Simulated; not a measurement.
## What a change does: single-point calculation on MoSi₂

System: MoSi₂ (3 atoms in the cell).
Method of run A: DFT PBEsol, scalar-relativistic, plane waves, PAW, PAW set soft_1, no spin polarisation.

The structure derives from an entry of the Crystallography Open Database. Text and figures count atoms from 1; the logs count them from 0 in places.

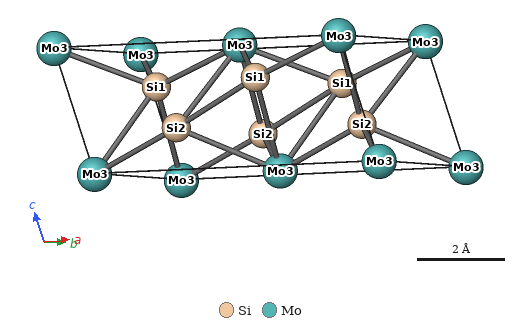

The input geometry (ball-and-stick view of the cell 2 times as large as that of the calculation, set on its symmetry axes, seen at an oblique angle; atoms are numbered from 1 in the order of the input). An atom can appear more than once, as a periodic image.

### Input, run A
```yaml
crystal:
  lattice:
    - [-1.5951226549, 1.5951226549, 3.9109090651]
    - [1.5951226549, -1.5951226549, 3.9109090651]
    - [1.5951226549, 1.5951226549, -3.9109090651]
  atoms:
    - { symbol: Si, position: [0.3350567058, 0.3051217037, -0.0299350021] }
    - { symbol: Si, position: [0.6649432942, 0.6707422213, 0.0057989271] }
    - { symbol: Mo, position: [0.0, 0.0070647386, 0.0070647386] }
basis:
  ecutwfc: 420
kpoints:
  mp_grid: { grid: [18, 18, 18] }
hamiltonian:
  xc: pbesol
  pseudopotentials: { kind: paw, paw: { folder: soft_1 } }
scf:
  occupations: { method: gaussian, width: 0.15 }
output:
  forces: true
  stress: true
  eigenvalues: true
```

Command:
```bash
dft run input.yaml --threads 2 --pin off --max-ram 4096MiB --backend cpu --events-out ev --progress --plain --runs-dir out
```

Hardware: 2 threads of Arm Neoverse V1, 24 GiB of memory available, shared host.

### Output, shortened to warnings, some set-up lines, iterations and results (run A)
```
Warning: [file] the record states the generating functional pbe (its physics header spells it `PBE`), which answers neither for hamiltonian.xc's functional nor for the pbesol family's — results may be inconsistent (PPs are generated against a specific XC)
Warning: [file] the record states the generating functional pbe (its physics header spells it `PBE`), which answers neither for hamiltonian.xc's functional nor for the pbesol family's — results may be inconsistent (PPs are generated against a specific XC)
Basis set: ecut = 420 eV, 769 PW (Γ), FFT grids on a1+a3, a2+a3, a3, exchange–correlation on 48×48×64 points (8 copies of the dense FFT grid, shifted against one another)
Symmetry: 2 space group operations
k-points: 1550 of 5832 (time reversal used)
Initial density: superposition of atomic densities (chi_scale 0.1, normalization cell, long waves kept (reshape's long-wave potential 0.00 eV rms))
[...]
SCF iter   1: F=—  HF=-6143.513167 eV  |F-HF|=—  |Δ(HF+E_count)|=         —  Δρ=9.36e-2  dr2=5.19e0  ethr=3.10e-3  ⟨swp⟩=5.5  Hψ=135601  notcnv=0
SCF iter   2: F=—  HF=-6142.322129 eV  |F-HF|=—  |Δ(HF+E_count)|=    1.19e0  Δρ=3.17e-2  dr2=2.98e-1  ethr=3.10e-3  ⟨swp⟩=2.4  Hψ=58129  notcnv=0  defer=6
SCF iter   3: F=—  HF=-6142.261967 eV  |F-HF|=—  |Δ(HF+E_count)|=   6.02e-2  Δρ=1.48e-2  dr2=6.62e-2  ethr=1.35e-3  ⟨swp⟩=2.2  Hψ=34426  notcnv=0  defer=6
SCF iter   4: F=—  HF=-6142.246318 eV  |F-HF|=—  |Δ(HF+E_count)|=   1.56e-2  Δρ=2.56e-3  dr2=2.82e-3  ethr=3.01e-4  ⟨swp⟩=2.5  Hψ=35700  notcnv=0  defer=6
SCF iter   5: F=—  HF=-6142.245524 eV  |F-HF|=—  |Δ(HF+E_count)|=   7.94e-4  Δρ=3.31e-4  dr2=7.74e-5  ethr=1.28e-5  ⟨swp⟩=2.8  Hψ=37851  notcnv=0  defer=6
SCF iter   6: F=—  HF=-6142.245505 eV  |F-HF|=—  |Δ(HF+E_count)|=   1.85e-5  Δρ=3.08e-5  dr2=5.21e-7  ethr=3.52e-7  ⟨swp⟩=2.3  Hψ=30468  notcnv=0  defer=6
SCF iter   7: F=-6142.245505 eV  HF=-6142.245505 eV  |F-HF|=5.25e-9  |Δ(HF+E_count)|=   1.46e-7  Δρ=4.95e-6  dr2=1.02e-8  ethr=4.55e-10  ⟨swp⟩=6.0  Hψ=112683  notcnv=0
SCF 1 converged in 7 iterations: F = -6142.245505 eV  dr2 = 1.02e-8
SCF converged after 7 iterations
Free energy (F): -6142.245505 eV
Harris-Foulkes:  -6142.245505 eV  (|F-HF|=5.25e-9)
Internal energy: -6142.242766 eV  (E = F + TS)
E sigma→0 (E₀):  -6142.244136 eV
Entropy (-TS):   -0.002739 eV (-0.913 meV/atom)
Fermi energy:    16.062985 eV
--- Per-component energies (eV) ---
  E_band       = -44.610812
  E_kinetic    = 513.270267
  E_local      = -1125.933558  (includes V_loc(G=0)·N_el)
  E_nonlocal   = 194.875836
  E_hartree    = 429.460978
  E_xc         = -292.003151
  E_vxc        = -321.409729  (∫ρ·V_xc dr)
  E_paw        = -4150.017964  (= ΣΔE_a)
  E_vpaw       = -164.334110  (= ΣTr[D̂ρ^β])
  E_aug_tail   = 0.000117  (compensation charges beyond the density's cutoff)
  E_ewald      = -1712.167711
  E_core_change = 0.272421  (= ΣΔE_core)
  E_smearing   = -0.002739  (= −TS)
  E_closure    = -0.000000  (closes the sum)
  Σ components = -6142.245505   (vs F -6142.245505, Δ=0.00e0)
--- Forces (eV/Å), atoms counted from 1 ---
  atom   1  Si     0.95992950     0.00000000    -0.04794772
  atom   2  Si    -0.34633679     0.00000000    -0.06547223
  atom   3  Mo    -0.61359327     0.00000000     0.11342086
  max |Σ_I F_I| component: 9.04e-7 eV/Å
--- Stress (GPa, compression-positive) ---
        0.457493       0.000000      -0.726358
        0.000000       1.135026       0.000000
       -0.726358       0.000000       0.548765
  P = ⅓ Tr σ = 0.7138 GPa (7.138 kbar)
```

For run B the input was changed thus:
```diff
+  ecutrho_ratio: 12
+  dispersion: d3bjatm
```

Predict how the results change.

The total energies belong to different models, so their difference says nothing on which is more stable or more accurate. The pressure goes from 0.71 to −4.61 GPa. The number of SCF iterations is the same.

### Output, shortened to warnings, some set-up lines, iterations and results (run B)
```
Warning: [file] the record states the generating functional pbe (its physics header spells it `PBE`), which answers neither for hamiltonian.xc's functional nor for the pbesol family's — results may be inconsistent (PPs are generated against a specific XC)
Warning: [file] the record states the generating functional pbe (its physics header spells it `PBE`), which answers neither for hamiltonian.xc's functional nor for the pbesol family's — results may be inconsistent (PPs are generated against a specific XC)
Basis set: ecut = 420 eV, 769 PW (Γ), FFT grids on a1+a3, a2+a3, a3, exchange–correlation on 80×80×108 points (8 copies of the dense FFT grid, shifted against one another)
Symmetry: 2 space group operations
k-points: 1550 of 5832 (time reversal used)
Initial density: superposition of atomic densities (chi_scale 0.1, normalization cell, long waves kept (reshape's long-wave potential 0.00 eV rms))
[...]
SCF iter   1: F=—  HF=-6144.963017 eV  |F-HF|=—  |Δ(HF+E_count)|=         —  Δρ=9.36e-2  dr2=5.19e0  ethr=3.10e-3  ⟨swp⟩=5.5  Hψ=135606  notcnv=0
SCF iter   2: F=—  HF=-6143.771980 eV  |F-HF|=—  |Δ(HF+E_count)|=    1.19e0  Δρ=3.17e-2  dr2=2.98e-1  ethr=3.10e-3  ⟨swp⟩=2.4  Hψ=58131  notcnv=0  defer=6
SCF iter   3: F=—  HF=-6143.711821 eV  |F-HF|=—  |Δ(HF+E_count)|=   6.02e-2  Δρ=1.48e-2  dr2=6.62e-2  ethr=1.35e-3  ⟨swp⟩=2.2  Hψ=34441  notcnv=0  defer=6
SCF iter   4: F=—  HF=-6143.696171 eV  |F-HF|=—  |Δ(HF+E_count)|=   1.57e-2  Δρ=2.56e-3  dr2=2.83e-3  ethr=3.01e-4  ⟨swp⟩=2.5  Hψ=35692  notcnv=0  defer=6
SCF iter   5: F=—  HF=-6143.695375 eV  |F-HF|=—  |Δ(HF+E_count)|=   7.95e-4  Δρ=3.31e-4  dr2=7.72e-5  ethr=1.28e-5  ⟨swp⟩=2.8  Hψ=37870  notcnv=0  defer=6
SCF iter   6: F=—  HF=-6143.695360 eV  |F-HF|=—  |Δ(HF+E_count)|=   1.57e-5  Δρ=3.09e-5  dr2=5.27e-7  ethr=3.51e-7  ⟨swp⟩=2.3  Hψ=30443  notcnv=0  defer=6
SCF iter   7: F=-6143.695359 eV  HF=-6143.695359 eV  |F-HF|=5.18e-9  |Δ(HF+E_count)|=   1.47e-7  Δρ=4.94e-6  dr2=1.01e-8  ethr=4.55e-10  ⟨swp⟩=6.0  Hψ=112665  notcnv=0
SCF 1 converged in 7 iterations: F = -6143.695359 eV  dr2 = 1.01e-8
SCF converged after 7 iterations
Free energy (F): -6143.695359 eV
Harris-Foulkes:  -6143.695359 eV  (|F-HF|=5.18e-9)
Internal energy: -6143.692620 eV  (E = F + TS)
E sigma→0 (E₀):  -6143.693990 eV
Entropy (-TS):   -0.002739 eV (-0.913 meV/atom)
Fermi energy:    16.062986 eV
--- Per-component energies (eV) ---
  E_band       = -44.610805
  E_kinetic    = 513.270262
  E_local      = -1125.933417  (includes V_loc(G=0)·N_el)
  E_nonlocal   = 194.875835
  E_hartree    = 429.460957
  E_xc         = -292.003151
  E_vxc        = -321.409728  (∫ρ·V_xc dr)
  E_paw        = -4150.017962  (= ΣΔE_a)
  E_vpaw       = -164.334107  (= ΣTr[D̂ρ^β])
  E_aug_tail   = 0.000001  (compensation charges beyond the density's cutoff)
  E_ewald      = -1712.167711
  E_disp       = -1.449855  (pairwise vdW)
  E_core_change = 0.272421  (= ΣΔE_core)
  E_smearing   = -0.002739  (= −TS)
  E_closure    = 0.000000  (closes the sum)
  Σ components = -6143.695359   (vs F -6143.695359, Δ=0.00e0)
--- Forces (eV/Å), atoms counted from 1 ---
  atom   1  Si     0.96039222     0.00000000    -0.04414384
  atom   2  Si    -0.34637077     0.00000000    -0.06929669
  atom   3  Mo    -0.61402218     0.00000000     0.11344124
  max |Σ_I F_I| component: 7.25e-7 eV/Å
--- Stress (GPa, compression-positive) ---
       -4.896867       0.000000      -0.728600
        0.000000      -4.220550       0.000000
       -0.728600       0.000000      -4.713428
  P = ⅓ Tr σ = -4.6103 GPa (-46.103 kbar)
```

### The two runs side by side

```csv
quantity,run A,run B
outcome,converged,converged
free energy per atom (eV),−2047.4152,−2047.8985
"energy per atom, smearing taken to zero (eV)",−2047.4147,−2047.8980
gap on the mesh (eV),0.00,0.00
pressure (GPa),0.71,−4.61
largest force (eV/Å),0.961,0.961
SCF iterations,7,7
irreducible k-points,1550,1550
plane waves at Γ,769,769
wall time (shared host),45 s,46 s
```

For both runs: Warnings: the PAW datasets were made with another functional.
